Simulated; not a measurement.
**Al17TlN18 (cell charge −1, with a compensating background) (cell with a defect): density, localisation and related maps**

Input

```
crystal:
  lattice:
    - [0.0, -5.4216800216, -5.0180433219]
    - [-4.6953126299, 2.7108400108, -5.0180433219]
    - [4.6953126299, 2.7108400108, -5.0180433219]
  atoms:
    - { symbol: Tl, position: [0.384962865, 0.0539695792, 0.0526723211], spin: 0.2 }
    - { symbol: Al, position: [0.0529822674, 0.391851085, 0.0549562717] }
    - { symbol: Al, position: [0.3888558909, 0.7189340715, 0.3920177856] }
    - { symbol: Al, position: [0.3888614885, 0.3918559536, 0.7191002047] }
    - { symbol: Al, position: [0.0529784233, 0.0547639587, 0.3920217014] }
    - { symbol: Al, position: [0.7258919657, 0.7189532661, 0.054956911] }
    - { symbol: Al, position: [0.7235187655, 0.3894114973, 0.3895990629] }
    - { symbol: Al, position: [0.0571414998, 0.7230667764, 0.7232495169] }
    - { symbol: Al, position: [0.7258805198, 0.0547722826, 0.71912254] }
    - { symbol: Al, position: [0.104991698, 0.1105096927, 0.7710873396] }
    - { symbol: Al, position: [0.7792083268, 0.44513382, 0.778390154] }
    - { symbol: Al, position: [0.1049954769, 0.7709206156, 0.1106914481] }
    - { symbol: Al, position: [0.1122943463, 0.4451330327, 0.4453166608] }
    - { symbol: Al, position: [0.7858955203, 0.1123482256, 0.1125170093] }
    - { symbol: Al, position: [0.4445883584, 0.7709337114, 0.7711109524] }
    - { symbol: Al, position: [0.4464483947, 0.4518716667, 0.1125516974] }
    - { symbol: Al, position: [0.7792043694, 0.7781987026, 0.4453101672] }
    - { symbol: Al, position: [0.4464306643, 0.1123589574, 0.4520258869] }
    - { symbol: "N", position: [0.2401033082, 0.9091258015, 0.9064873437], spin: 0.2 }
    - { symbol: "N", position: [0.9318270011, 0.2626398844, 0.9273959576] }
    - { symbol: "N", position: [0.2612865874, 0.5977656675, 0.2628267699] }
    - { symbol: "N", position: [0.2613008198, 0.2626453966, 0.5979466181] }
    - { symbol: "N", position: [0.9318128599, 0.9272099426, 0.262819731] }
    - { symbol: "N", position: [0.5967330444, 0.5977542843, 0.9273789795] }
    - { symbol: "N", position: [0.5957108427, 0.2616320911, 0.2618175959] }
    - { symbol: "N", position: [0.9289821629, 0.5948992525, 0.5950829223] }
    - { symbol: "N", position: [0.5967277348, 0.9272004423, 0.597918871] }
    - { symbol: "N", position: [0.3142339628, 0.3500607153, 0.9748005663], spin: 0.2 }
    - { symbol: "N", position: [0.980755883, 0.6467029676, 0.9835613874] }
    - { symbol: "N", position: [0.3118903325, 0.9733152966, 0.3516301348], spin: 0.2 }
    - { symbol: "N", position: [0.317441292, 0.6467035777, 0.646880472] }
    - { symbol: "N", position: [0.9853052624, 0.3169082626, 0.3171005713] }
    - { symbol: "N", position: [0.6873576914, 0.9740128408, 0.9776609206], spin: 0.2 }
    - { symbol: "N", position: [0.6509860814, 0.6511861628, 0.3170979416] }
    - { symbol: "N", position: [0.9807540223, 0.983376906, 0.6468875488] }
    - { symbol: "N", position: [0.6509981345, 0.3169134293, 0.6513823261] }
  host:
    lattice:
      - [3.1302084199, 0.0, 0.0]
      - [-1.56510421, 2.7108400108, 0.0]
      - [0.0, 0.0, 5.0180433219]
    atoms:
      - { symbol: Al, position: [0.6666666667, 0.3333333333, 0.4992342259] }
      - { symbol: Al, position: [0.3333333333, 0.6666666667, 0.9992342259] }
      - { symbol: "N", position: [0.6666666667, 0.3333333333, 0.8807657741] }
      - { symbol: "N", position: [0.3333333333, 0.6666666667, 0.3807657741] }
total_charge: -1
basis:
  ecutwfc: 420
  xc_grid: 2
kpoints:
  mp_grid: { grid: [2, 2, 2], shift: [0.5, 0.5, 0.5] }
hamiltonian:
  xc: pbe
scf:
  occupations: { method: gaussian, width: 0.01 }
output:
  forces: true
  stress: false
  eigenvalues: true
  populations: true
  charged_corrections:
    defect_position: [0.38914415, 0.05581081, 0.05581081]
    epsilon: [[8.2944, 0.0, 0.0], [0.0, 8.2944, 0.0], [0.0, 0.0, 9.8365]]
  write_density: true
  write_potential: true
  elf: true
  volumetric_format: npy
magnetization:
  spin_polarized: true
relax:
  adjacent_minimum: "off"
  f_tol: 0.025
  max_steps: 45
```

Launched as:

```sh
dft run input.yaml --threads 4 --pin off --max-ram 10240MiB --backend cpu --events-out ev --progress --plain --runs-dir out
```

The fields are those of the run's last geometry, not of the input's.

Spin-polarised.

The calculation used an electronic-structure code, DFT PBE, scalar-relativistic, plane waves, PAW.

Core electrons are frozen (PAW), and the valence fields are smoothed inside the atomic spheres.

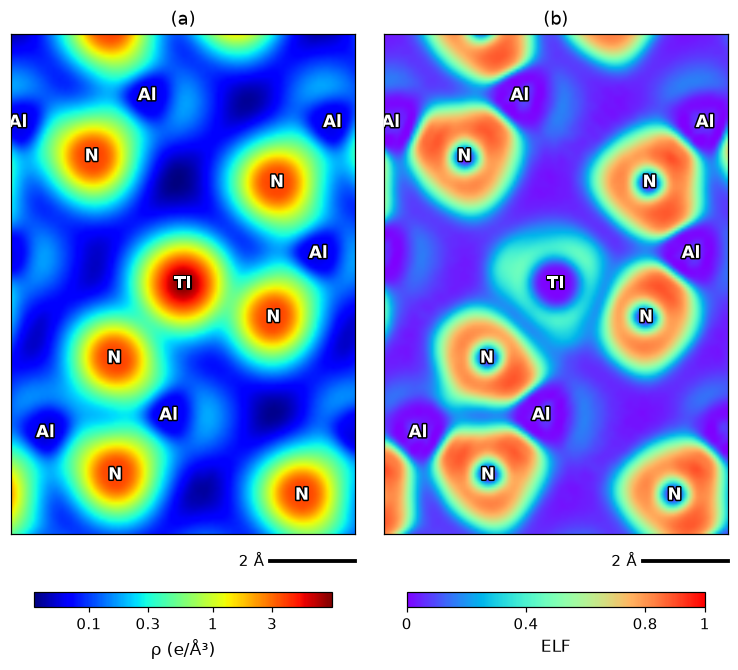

Figure 1. (a) valence electron density; (b) ELF on the (11̄0) plane of the calculation cell.

What does the map show?

Answer. The plane passes through Tl, Al and N nuclei.
Al–N (1.85 Å): ρ at the midpoint is about 0.73 e/Å³; the ELF peaks at about 0.90 between the atoms.
Tl–N (2.26 Å): ρ is about 0.56 e/Å³ halfway; the ELF peaks at about 0.75 in the valence shell of N, 0.6 Å from its nucleus, and drops to about 0.20 between the two atoms: no shared electron pair shows on this line.
Al–N (1.89 Å): the density is about 0.69 e/Å³ at the midpoint; the ELF peaks at about 0.90 in the valence shell of N, 0.8 Å from its nucleus, and is about 0.85 at the midpoint.
Al–N (1.90 Å): ρ is about 0.67 e/Å³ halfway; the ELF peaks at about 0.90 in the valence shell of N, 0.8 Å from its nucleus, and is about 0.85 at the midpoint.
Tl–N (2.38 Å): the density is about 0.44 e/Å³ at the midpoint; the ELF peaks at about 0.75 in the valence shell of N, 0.6 Å from its nucleus, and drops to about 0.20 between the two atoms; no shared electron pair shows on this line.
Between the atoms the lowest density in this plane is 0.04 e/Å³.

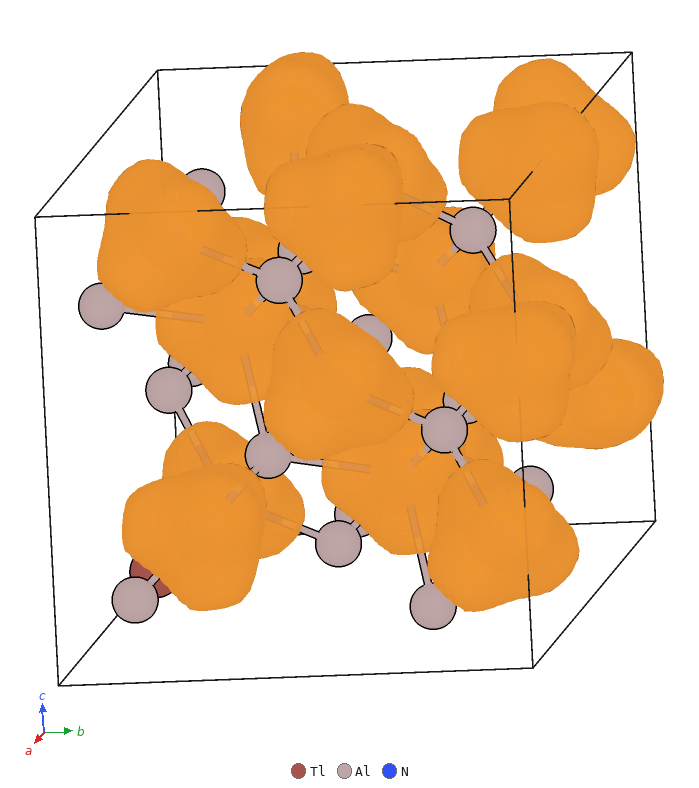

Figure 2. Isosurface of the ELF at 0.75 (orange), seen slightly off an axis. Core shells and regions of very low density are left out. Sticks mark near contacts.

Identify the bonds, lone pairs and shells in this picture.

Answer. The surface consists of 18 regions on N in which the atom's valence shell and bonds are merged, counted in one cell of 36 atoms. Any copies at cell faces, edges or corners count once.


Al–N (1.84 Å): the ELF peaks at about 0.90 in the valence shell of N, 0.7 Å from its nucleus, and is about 0.85 at the midpoint.

Does the calculation make it a metal, or give it a gap?

Answer. It is gapped, with a Kohn–Sham gap of 0.31 eV on the k-point mesh (the band edges may lie off the mesh, which would make the gap smaller).

The PBE relaxation behind this (36 atoms in its input) took 97 s on 4 threads of Arm Neoverse V2, with a peak memory of 1.2 GiB. The machine was shared, so the time is rough. The program was a development build.
